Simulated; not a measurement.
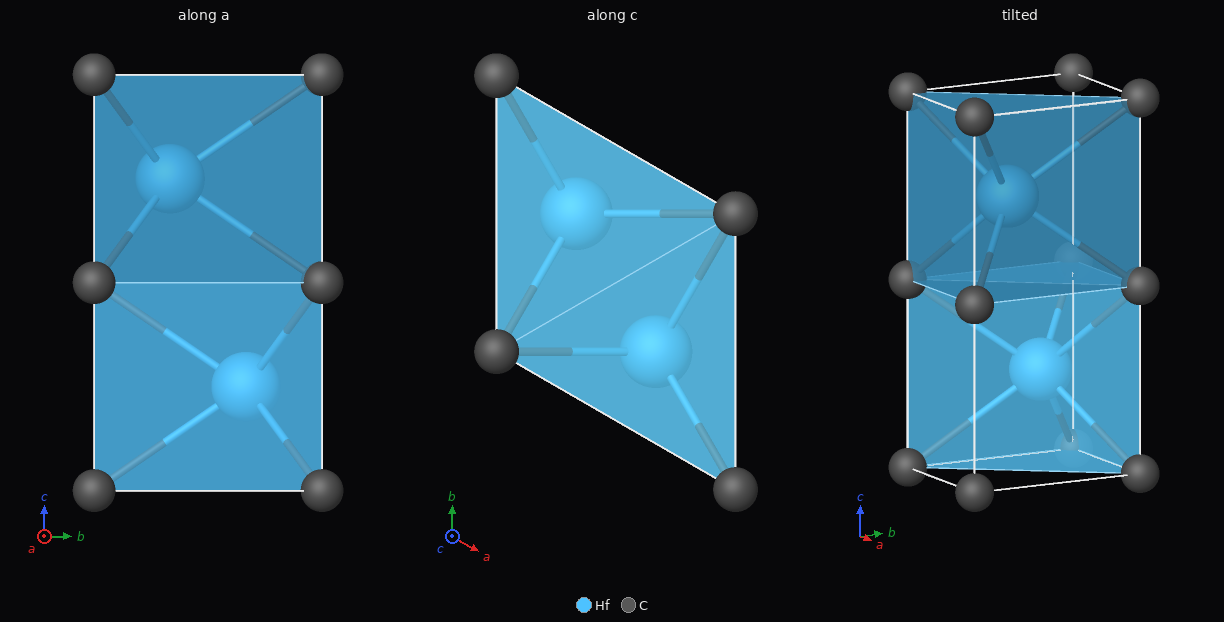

The image is a polyhedral drawing of a crystal, viewed along the a axis, along the c axis and slightly off an axis. One conventional unit cell is framed, with atoms on its boundary repeated. Cell: a = 3.314 Å, b = 3.314 Å, c = 5.236 Å, α = 90.00°, β = 90.00°, γ = 120.00°.

Explain the picture.

- The material is HfC.
- It belongs to space group P6_3/mmc (No. 194) and has a primitive hexagonal lattice.
- Prototype: anti-NiAs type.
- Content of the cell: 2 Hf, 2 C (Z = 2).
- The polyhedra are HfC6 trigonal prisms; they share corners and edges.
- Hf bonds to six C in a distorted trigonal prismatic arrangement at about 2.3 Å. The coordination shell of C holds six Hf in an octahedral arrangement at about 2.3 Å. Some metal-metal contacts may not be counted.
- The bonds build a three-dimensional framework.

The structure comes from a structure listed in the Materials Project. The cell was then strained or its atoms displaced on purpose. The program was used for an electronic-structure calculation on it.

At this level of theory the cell isn't at rest (stretched, at -5 GPa), so its distances can differ from those at equilibrium, the more so the softer the solid.

Timing: the PBEsol single point behind this (4 atoms in its input) took 25 s on one thread (processor not recorded). The command was `dft run input.yaml --threads 1 --pin off --max-ram 1331MiB --backend cpu --events-out ev --progress --plain --runs-dir out`. The program was a development build.
